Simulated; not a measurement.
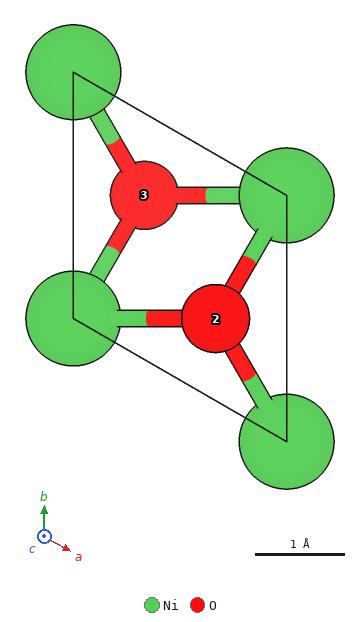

**Figure 1.** The starting structure (ball-and-stick view of the cell of the calculation, along the c axis; atoms are numbered from 1 in the order of the input).

Run report: NiO₂, geometry relaxation (part 1 of 2)

System: NiO₂ (P-3m1, 3 atoms in the cell).
Method: DFT PBE+D3(BJ), scalar-relativistic, plane waves, PAW, no spin polarisation.

The structure derives from a Materials Project entry. It belongs to a series of runs on one base structure; here: volume × 0.91, shape and atoms relaxed. Figures and captions count atoms from 1; the log counts them from 0 in places.

**Output**
```
Engine: dft, x86_64-unknown-linux-gnu
Pseudopotentials: kind: paw
Pseudopotential: Ni, paw, valence charge 18, recommended cutoff 420 eV (normal), Ni.paw
Pseudopotential: O, paw, valence charge 6, recommended cutoff 420 eV (normal), O.paw
Functional definition: PBE
  parameter kappa = 0.804
  parameter beta = 0.06672455060314922
  exchange = pbe_x(kappa = kappa, mu = beta*pi^2/3)
  correlation = pbe_c(beta = beta)
Crystal: 3 atoms, lattice volume = 27.656 Å³
Basis set: ecut = 420 eV, 565 PW (Γ), exchange–correlation on 40×40×60 points (8 copies of the dense FFT grid, shifted against one another)
Bands: 19, of which v1, the nominal top of the filled ones, is band 15 counted from 1 (14 counted from 0)
Symmetry: 12 space group operations
Space group: P-3m1 (ITA 164), of the structure as read, at distance tolerance 3.0e-5 Å
k-points: 100 of 864
Non-local potential: Ni, projectors of the file, l = 0: 3, l = 1: 2, l = 2: 3, l = 3: 1
Non-local potential: O, projectors of the file, l = 0: 2, l = 1: 2, l = 2: 1
PAW form: soft (Blöchl's): semilocal exchange-correlation on the pseudo side does not see the compensation charge
PAW one-centre angular grid: Ni, 590 points (default); XC on 64 Gauss nodes
PAW one-centre angular grid: O, 110 points (default); XC on 64 Gauss nodes
Initial density: superposition of atomic densities (neutral atoms: chi_scale 0, normalization atom), corrected by the library's trained network
Initial wavefunctions: pseudopotential atomic-orbital guess
Functional: x = pbe(κ = 0.804, μ = 0.2195149727645171), c = pbe(β = 0.06672455060314922)
SCF iter   1: F=—  HF=-6972.165578 eV  |F-HF|=—  |Δ(HF+E_count)|=         —  Δρ=1.79e-2  dr2=6.72e-2  ethr=1.77e-3  ⟨swp⟩=5.3  Hψ=8184  notcnv=0
preconditioner: auto → none  [insulator: Δε(μ)=0.907 eV  Ē_g=13.229 eV  σ=0.020 eV  W_gap=1.00  n_scr=8 (ndim 8)  ℏωp=33.1 eV  f_vac=0.105  D(μ)=0.00/eV (n_scr^D=0)  ε∞_Penn≈7.3]
SCF iter   2: F=—  HF=-6972.238090 eV  |F-HF|=—  |Δ(HF+E_count)|=   7.25e-2  Δρ=5.89e-2  dr2=7.22e-1  ethr=2.24e-4  ⟨swp⟩=3.4  Hψ=4531  notcnv=0  recentre
SCF iter   3: F=—  HF=-6972.159006 eV  |F-HF|=—  |Δ(HF+E_count)|=   7.91e-2  Δρ=5.83e-3  dr2=5.36e-3  ethr=2.24e-4  ⟨swp⟩=3.2  Hψ=3683  notcnv=0
SCF iter   4: F=—  HF=-6972.158566 eV  |F-HF|=—  |Δ(HF+E_count)|=   4.40e-4  Δρ=8.89e-4  dr2=4.60e-5  ethr=1.79e-5  ⟨swp⟩=2.0  Hψ=3093  notcnv=0
SCF iter   5: F=—  HF=-6972.158618 eV  |F-HF|=—  |Δ(HF+E_count)|=   5.21e-5  Δρ=2.75e-4  dr2=3.73e-6  ethr=1.53e-7  ⟨swp⟩=2.0  Hψ=2915  notcnv=0
SCF iter   6: F=—  HF=-6972.158624 eV  |F-HF|=—  |Δ(HF+E_count)|=   5.94e-6  Δρ=6.12e-5  dr2=5.36e-7  ethr=1.24e-8  ⟨swp⟩=2.0  Hψ=2887  notcnv=0
SCF iter   7: F=-6972.158625 eV  HF=-6972.158625 eV  |F-HF|=7.37e-9  |Δ(HF+E_count)|=   2.58e-7  Δρ=1.01e-5  dr2=1.22e-8  ethr=3.33e-10  ⟨swp⟩=9.6  Hψ=13899  notcnv=0
SCF 1 converged in 7 iterations: F = -6972.158625 eV  dr2 = 1.22e-8
  greatest PAW one-centre occupation: 1.000 electrons in one spin orbital (limit 2), on the Ni atom at site 0 (counted from 0), in its partial waves of l = 0
relax step   1: F+E_penalty+E_count = -6972.15862466 eV  Δ(F+E_penalty+E_count) = +0.000e0 eV  max|allowed force component| = 4.297e-1 eV/Å  Δτ_max = 0.0000 Å  P = +10.444 GPa  Ω = 27.656 Å³  fix = [volume]  reactions: volume +10.444 GPa  (7 SCF iters, dr2 threshold 1.00e-7 eV, accepted)
Basis set: ecut = 420 eV, 553 PW (Γ), exchange–correlation on 40×40×60 points (8 copies of the dense FFT grid, shifted against one another)
Initial density: handed on by an earlier stage of this run
Initial wavefunctions: those handed on with the density
iter 1 solved again at ethr=2.41e-5 eV; its pass at ethr=3.10e-3 eV (dr2=7.24e-3 eV) is discarded
SCF iter   1: F=—  HF=-6972.169359 eV  |F-HF|=—  |Δ(HF+E_count)|=         —  Δρ=6.11e-3  dr2=7.19e-3  ethr=2.41e-5  ⟨swp⟩=2.0  Hψ=11468  notcnv=0
preconditioner: auto → none  [insulator: Δε(μ)=0.813 eV  Ē_g=13.150 eV  σ=0.020 eV  W_gap=1.00  n_scr=8 (ndim 8)  ℏωp=33.1 eV  f_vac=0.098  D(μ)=0.00/eV (n_scr^D=0)  ε∞_Penn≈7.3]
SCF iter   2: F=—  HF=-6972.176670 eV  |F-HF|=—  |Δ(HF+E_count)|=   7.31e-3  Δρ=1.88e-2  dr2=7.41e-2  ethr=2.40e-5  ⟨swp⟩=3.7  Hψ=4011  notcnv=0  recentre
SCF iter   3: F=—  HF=-6972.168596 eV  |F-HF|=—  |Δ(HF+E_count)|=   8.07e-3  Δρ=2.19e-3  dr2=6.40e-4  ethr=2.40e-5  ⟨swp⟩=3.3  Hψ=3717  notcnv=0
SCF iter   4: F=—  HF=-6972.168557 eV  |F-HF|=—  |Δ(HF+E_count)|=   3.90e-5  Δρ=5.50e-4  dr2=1.25e-5  ethr=2.13e-6  ⟨swp⟩=1.6  Hψ=2730  notcnv=0
SCF iter   5: F=—  HF=-6972.168563 eV  |F-HF|=—  |Δ(HF+E_count)|=   6.22e-6  Δρ=4.50e-5  dr2=3.40e-7  ethr=4.16e-8  ⟨swp⟩=2.5  Hψ=2912  notcnv=0
SCF iter   6: F=-6972.168563 eV  HF=-6972.168563 eV  |F-HF|=1.05e-8  |Δ(HF+E_count)|=   1.38e-8  Δρ=1.26e-5  dr2=2.27e-8  ethr=1.00e-9  ⟨swp⟩=9.7  Hψ=14195  notcnv=0
SCF 2 converged in 6 iterations: F = -6972.168563 eV  dr2 = 2.27e-8
relax step   2: F+E_penalty+E_count = -6972.16856297 eV  Δ(F+E_penalty+E_count) = -9.938e-3 eV  max|allowed force component| = 2.373e-1 eV/Å  Δτ_max = 0.0108 Å  P = +8.083 GPa  Ω = 27.656 Å³  energy of the carried Pulay correction = -2.814e-17 eV  fix = [volume]  reactions: volume +8.083 GPa  (6 SCF iters, dr2 threshold 3.00e-7 eV, accepted)
iter 1 solved again at ethr=3.33e-5 eV; its pass at ethr=3.10e-3 eV (dr2=9.98e-3 eV) is discarded
SCF iter   1: F=—  HF=-6972.173811 eV  |F-HF|=—  |Δ(HF+E_count)|=         —  Δρ=7.15e-3  dr2=9.92e-3  ethr=3.33e-5  ⟨swp⟩=1.9  Hψ=11507  notcnv=0
preconditioner: auto → none  [insulator: Δε(μ)=0.768 eV  Ē_g=13.050 eV  σ=0.020 eV  W_gap=1.00  n_scr=8 (ndim 8)  ℏωp=33.1 eV  f_vac=0.089  D(μ)=0.00/eV (n_scr^D=0)  ε∞_Penn≈7.4]
SCF iter   2: F=—  HF=-6972.184278 eV  |F-HF|=—  |Δ(HF+E_count)|=   1.05e-2  Δρ=2.25e-2  dr2=1.07e-1  ethr=3.31e-5  ⟨swp⟩=3.8  Hψ=4149  notcnv=0  recentre
SCF iter   3: F=—  HF=-6972.172764 eV  |F-HF|=—  |Δ(HF+E_count)|=   1.15e-2  Δρ=2.49e-3  dr2=8.32e-4  ethr=3.31e-5  ⟨swp⟩=3.4  Hψ=3966  notcnv=0
SCF iter   4: F=—  HF=-6972.172716 eV  |F-HF|=—  |Δ(HF+E_count)|=   4.77e-5  Δρ=6.23e-4  dr2=1.63e-5  ethr=2.77e-6  ⟨swp⟩=1.7  Hψ=2727  notcnv=0
SCF iter   5: F=—  HF=-6972.172711 eV  |F-HF|=—  |Δ(HF+E_count)|=   5.00e-6  Δρ=6.15e-5  dr2=6.85e-7  ethr=5.42e-8  ⟨swp⟩=2.5  Hψ=2979  notcnv=0
SCF iter   6: F=-6972.172711 eV  HF=-6972.172711 eV  |F-HF|=1.56e-9  |Δ(HF+E_count)|=   6.12e-9  Δρ=9.97e-6  dr2=1.09e-8  ethr=1.00e-9  ⟨swp⟩=9.8  Hψ=14470  notcnv=0
SCF 3 converged in 6 iterations: F = -6972.172711 eV  dr2 = 1.09e-8
relax step   3: F+E_penalty+E_count = -6972.17271136 eV  Δ(F+E_penalty+E_count) = -4.148e-3 eV  max|allowed force component| = 1.867e-2 eV/Å  Δτ_max = 0.0127 Å  P = +5.507 GPa  Ω = 27.656 Å³  energy of the carried Pulay correction = +5.628e-17 eV  fix = [volume]  reactions: volume +5.507 GPa  (6 SCF iters, dr2 threshold 3.00e-7 eV, accepted)
iter 1 solved again at ethr=1.14e-7 eV; its pass at ethr=3.10e-3 eV (dr2=3.41e-5 eV) is discarded
SCF iter   1: F=—  HF=-6972.172748 eV  |F-HF|=—  |Δ(HF+E_count)|=         —  Δρ=4.61e-4  dr2=3.41e-5  ethr=1.14e-7  ⟨swp⟩=2.2  Hψ=9786  notcnv=0
preconditioner: auto → none  [insulator: Δε(μ)=0.778 eV  Ē_g=13.050 eV  σ=0.020 eV  W_gap=1.00  n_scr=8 (ndim 8)  ℏωp=33.1 eV  f_vac=0.088  D(μ)=0.00/eV (n_scr^D=0)  ε∞_Penn≈7.4]
SCF iter   2: F=—  HF=-6972.172766 eV  |F-HF|=—  |Δ(HF+E_count)|=   1.83e-5  Δρ=1.27e-3  dr2=3.43e-4  ethr=1.14e-7  ⟨swp⟩=2.8  Hψ=3383  notcnv=0
SCF iter   3: F=—  HF=-6972.172732 eV  |F-HF|=—  |Δ(HF+E_count)|=   3.48e-5  Δρ=1.87e-4  dr2=5.89e-6  ethr=1.14e-7  ⟨swp⟩=2.2  Hψ=2973  notcnv=0
SCF iter   4: F=—  HF=-6972.172725 eV  |F-HF|=—  |Δ(HF+E_count)|=   6.92e-6  Δρ=2.91e-5  dr2=4.58e-8  ethr=1.96e-8  ⟨swp⟩=1.0  Hψ=1900  notcnv=0
SCF iter   5: F=-6972.172725 eV  HF=-6972.172725 eV  |F-HF|=1.54e-9  |Δ(HF+E_count)|=   2.93e-8  Δρ=7.18e-6  dr2=2.89e-9  ethr=7.27e-11  ⟨swp⟩=8.9  Hψ=13340  notcnv=0
SCF 4 converged in 5 iterations: F = -6972.172725 eV  dr2 = 2.89e-9
relax step   4: F+E_penalty+E_count = -6972.17272464 eV  Δ(F+E_penalty+E_count) = -1.328e-5 eV  max|allowed force component| = 1.807e-4 eV/Å  Δτ_max = 0.0008 Å  P = +5.429 GPa  Ω = 27.656 Å³  fix = [volume]  reactions: volume +5.429 GPa  (5 SCF iters, dr2 threshold 2.18e-8 eV, accepted)
Initial wavefunctions: pseudopotential atomic-orbital guess (no wavefunctions were taken with the density)
iter 1 solved again at ethr=7.02e-8 eV; its pass at ethr=3.10e-3 eV (dr2=2.11e-5 eV) is discarded
SCF iter   1: F=—  HF=-6972.172964 eV  |F-HF|=—  |Δ(HF+E_count)|=         —  Δρ=2.79e-4  dr2=9.50e-7  ethr=7.02e-8  ⟨swp⟩=3.4  Hψ=13998  notcnv=0
preconditioner: auto → none  [insulator: Δε(μ)=0.779 eV  Ē_g=13.050 eV  σ=0.020 eV  W_gap=1.00  n_scr=8 (ndim 8)  ℏωp=33.1 eV  f_vac=0.088  D(μ)=0.00/eV (n_scr^D=0)  ε∞_Penn≈7.4]
SCF iter   2: F=—  HF=-6972.173087 eV  |F-HF|=—  |Δ(HF+E_count)|=   1.23e-4  Δρ=1.43e-4  dr2=4.36e-7  ethr=3.17e-9  ⟨swp⟩=2.6  Hψ=3041  notcnv=0
SCF iter   3: F=—  HF=-6972.173130 eV  |F-HF|=—  |Δ(HF+E_count)|=   4.36e-5  Δρ=1.66e-4  dr2=5.43e-6  ethr=1.45e-9  ⟨swp⟩=2.0  Hψ=3297  notcnv=0  recentre
SCF iter   4: F=—  HF=-6972.173134 eV  |F-HF|=—  |Δ(HF+E_count)|=   3.95e-6  Δρ=1.05e-5  dr2=5.56e-9  ethr=1.45e-9  ⟨swp⟩=2.2  Hψ=3035  notcnv=0
SCF iter   5: F=—  HF=-6972.173135 eV  |F-HF|=—  |Δ(HF+E_count)|=   1.82e-7  Δρ=2.07e-6  dr2=2.51e-10  ethr=1.85e-11  ⟨swp⟩=2.5  Hψ=3110  notcnv=0
SCF iter   6: F=-6972.173135 eV  HF=-6972.173135 eV  |F-HF|=3.64e-11  |Δ(HF+E_count)|=   2.87e-9  Δρ=1.84e-7  dr2=2.44e-12  ethr=1.00e-12  ⟨swp⟩=6.0  Hψ=9187  notcnv=0
SCF 5 converged in 6 iterations: F = -6972.173135 eV  dr2 = 2.44e-12
relax step   5: F+E_penalty+E_count = -6972.17313453 eV  Δ(F+E_penalty+E_count) = -4.099e-4 eV  max|allowed force component| = 1.829e-4 eV/Å  Δτ_max = 0.0000 Å  P = +5.457 GPa  Ω = 27.656 Å³  fix = [volume]  reactions: volume +5.457 GPa  stress off target by 2.46e-1 GPa on what of the cell is left free  SCF on the basis re-selected at this cell (its energy is not comparable with the rows above)  (6 SCF iters)
basis re-selected at this cell: Δ(F+E_penalty+E_count) = -4.099e-4 eV, ΔP = +0.028 GPa vs the last step (what re-selecting the basis moved, of the pressure what is left beyond the Pulay correction that the steps carried, after the strain that the cell walked since its last selection, with what the two solves' SCF thresholds leave and, on support functions, any second-order correction that the steps lacked; it is no measure of the basis error at this ecutwfc). This SCF's stress stands 2.46e-1 GPa from its target on what of the cell is left free (relax.cell.stress_tol is 1.00e-1 GPa) and its largest allowed force component is 1.83e-4 eV/Å (relax.f_tol is 1.00e-2 eV/Å): not within both, so this SCF does not close the relaxation
iter 1 solved again at ethr=5.45e-8 eV; its pass at ethr=3.10e-3 eV (dr2=1.63e-5 eV) is discarded
SCF iter   1: F=—  HF=-6972.173201 eV  |F-HF|=—  |Δ(HF+E_count)|=         —  Δρ=4.20e-4  dr2=1.88e-5  ethr=5.45e-8  ⟨swp⟩=3.0  Hψ=10219  notcnv=0
preconditioner: auto → none  [insulator: Δε(μ)=0.774 eV  Ē_g=13.041 eV  σ=0.020 eV  W_gap=1.00  n_scr=8 (ndim 8)  ℏωp=33.1 eV  f_vac=0.088  D(μ)=0.00/eV (n_scr^D=0)  ε∞_Penn≈7.4]
SCF iter   2: F=—  HF=-6972.173197 eV  |F-HF|=—  |Δ(HF+E_count)|=   4.88e-6  Δρ=7.83e-4  dr2=1.26e-4  ethr=5.45e-8  ⟨swp⟩=2.0  Hψ=2849  notcnv=0
SCF iter   3: F=—  HF=-6972.173186 eV  |F-HF|=—  |Δ(HF+E_count)|=   1.06e-5  Δρ=3.58e-4  dr2=2.48e-5  ethr=5.45e-8  ⟨swp⟩=2.1  Hψ=3249  notcnv=0
SCF iter   4: F=—  HF=-6972.173184 eV  |F-HF|=—  |Δ(HF+E_count)|=   2.00e-6  Δρ=9.80e-5  dr2=1.56e-6  ethr=5.45e-8  ⟨swp⟩=1.0  Hψ=1900  notcnv=0
SCF iter   5: F=-6972.173184 eV  HF=-6972.173184 eV  |F-HF|=5.03e-9  |Δ(HF+E_count)|=   3.17e-8  Δρ=1.58e-5  dr2=2.21e-8  ethr=5.02e-10  ⟨swp⟩=7.0  Hψ=12505  notcnv=0
SCF 6 converged in 5 iterations: F = -6972.173184 eV  dr2 = 2.21e-8
relax step   6: F+E_penalty+E_count = -6972.17318399 eV  Δ(F+E_penalty+E_count) = -4.947e-5 eV  max|allowed force component| = 6.085e-4 eV/Å  Δτ_max = 0.0003 Å  P = +5.301 GPa  Ω = 27.656 Å³  energy of the carried Pulay correction = +3.866e-6 eV  fix = [volume]  reactions: volume +5.301 GPa  (5 SCF iters, dr2 threshold 1.51e-7 eV, accepted)
iter 1 solved again at ethr=6.46e-8 eV; its pass at ethr=3.10e-3 eV (dr2=1.94e-5 eV) is discarded
SCF iter   1: F=—  HF=-6972.173165 eV  |F-HF|=—  |Δ(HF+E_count)|=         —  Δρ=2.10e-5  dr2=2.94e-8  ethr=6.46e-8  ⟨swp⟩=3.4  Hψ=14070  notcnv=0
preconditioner: auto → none  [insulator: Δε(μ)=0.774 eV  Ē_g=13.042 eV  σ=0.020 eV  W_gap=1.00  n_scr=8 (ndim 8)  ℏωp=33.1 eV  f_vac=0.089  D(μ)=0.00/eV (n_scr^D=0)  ε∞_Penn≈7.4]
SCF iter   2: F=—  HF=-6972.173149 eV  |F-HF|=—  |Δ(HF+E_count)|=   1.61e-5  Δρ=3.56e-5  dr2=2.47e-7  ethr=9.81e-11  ⟨swp⟩=2.7  Hψ=3592  notcnv=0
SCF iter   3: F=—  HF=-6972.173149 eV  |F-HF|=—  |Δ(HF+E_count)|=   2.09e-8  Δρ=1.27e-5  dr2=2.46e-8  ethr=9.81e-11  ⟨swp⟩=2.4  Hψ=3255  notcnv=0
SCF iter   4: F=—  HF=-6972.173149 eV  |F-HF|=—  |Δ(HF+E_count)|=   4.44e-9  Δρ=2.59e-6  dr2=6.34e-10  ethr=8.21e-11  ⟨swp⟩=1.0  Hψ=1900  notcnv=0
SCF iter   5: F=-6972.173149 eV  HF=-6972.173149 eV  |F-HF|=2.82e-11  |Δ(HF+E_count)|=  5.29e-10  Δρ=5.04e-7  dr2=1.69e-11  ethr=1.00e-12  ⟨swp⟩=4.9  Hψ=10191  notcnv=0
SCF 7 converged in 5 iterations: F = -6972.173149 eV  dr2 = 1.69e-11
relax step   7: F+E_penalty+E_count = -6972.17314891 eV  Δ(F+E_penalty+E_count) = +3.508e-5 eV  max|allowed force component| = 5.388e-4 eV/Å  Δτ_max = 0.0000 Å  P = +5.300 GPa  Ω = 27.656 Å³  fix = [volume]  reactions: volume +5.300 GPa  stress off target by 2.54e-2 GPa on what of the cell is left free  SCF on the basis re-selected at this cell (its energy is not comparable with the rows above)  (5 SCF iters)
```

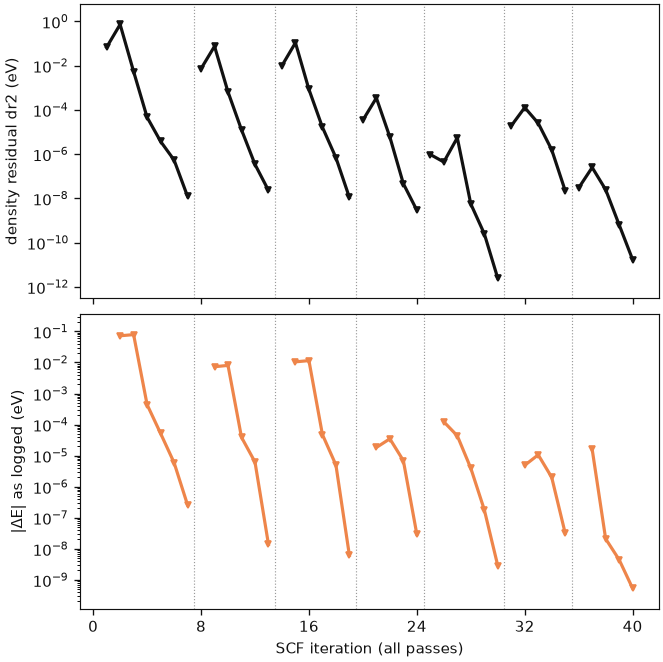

**Figure 2.** Convergence of the self-consistent field: density residual dr2 and size of the energy change against the SCF iteration. The dotted lines part the SCF passes of the relaxation: geometry steps, rejected trials and re-solves on a re-selected basis. The 7 passes take 5 to 7 iterations each, 40 in all.

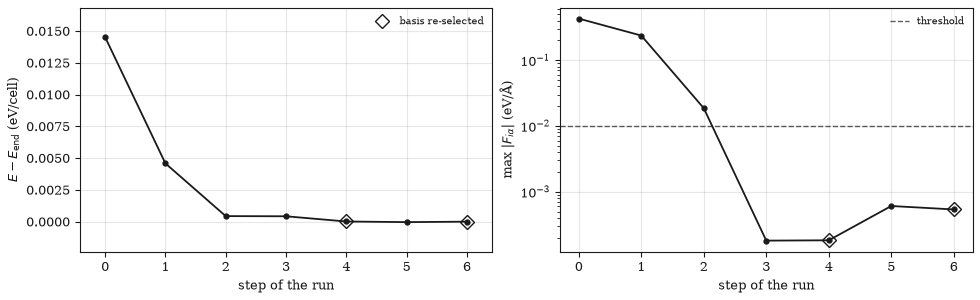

**Figure 3.** Progress of the relaxation, step by step (the first geometry is step 0 here and step 1 in the log).

The PBE+D3(BJ) fixed-volume relaxation behind this (3 atoms in its input) took 13 s of wall time on one thread of Intel Xeon 6975P-C (Granite Rapids), with a peak memory of 0.38 GiB. Launch command: `dft run input.yaml --threads 1 --pin off --max-ram 2560MiB --backend cpu --events-out ev --progress --plain --runs-dir out`. The host was shared, so the time is rough. The program was a development build.
